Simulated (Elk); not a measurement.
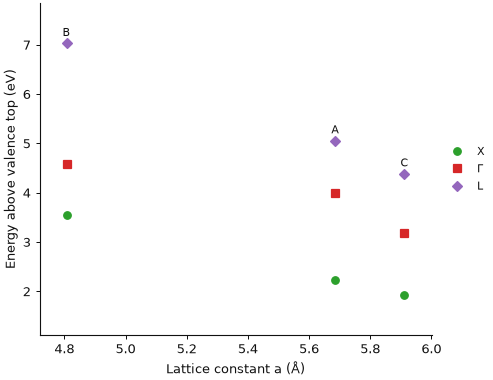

Lowest conduction level at each named k point, counted from the valence-band top at Γ, for three rocksalt crystals against the lattice constant, each in its database cell. All by Elk with PBEsol, without spin-orbit coupling, no moments; potentials: all-electron APW+lo.

Question: Which letter is which compound? They are CaS, CaO and CaSe.

Answer: A is CaS; B is CaO; C is CaSe.

Question: How does the value at Γ change from O to Se?

Answer: CaO 4.58, CaS 4.00 and CaSe 3.19 eV: it falls at each step to the heavier element.

Question: With the valence top at Γ, which of these have their lowest conduction level there too?

Answer: Not one of them; CaO has it at X, CaS has it at X and CaSe has it at X.

| compound | a (Å) | k mesh | X (eV) | Γ (eV) | L (eV) |
| --- | --- | --- | --- | --- | --- |
| CaO | 4.807 | 10×10×10 | 3.55 | 4.58 | 7.03 |
| CaS | 5.686 | 8×8×8 | 2.23 | 4.00 | 5.05 |
| CaSe | 5.912 | 8×8×8 | 1.93 | 3.19 | 4.38 |

LDA, GGA and most meta-GGA functionals understate gaps. CaO: the cell is a database's computed one. CaSe: spin-orbit coupling is left out, which matters for Se. The cells aren't all at rest for this functional, so they lie at different pressures.

Timing: 3 timed runs behind this (PBEsol single point; inputs of 2 atoms) took 18 to 40 s of wall time each, on 4 threads of various Arm Neoverse and Intel Xeon processors. Launch command: `OMP_NUM_THREADS=4 elk`. The hosts were shared with other jobs, which can slow a run.
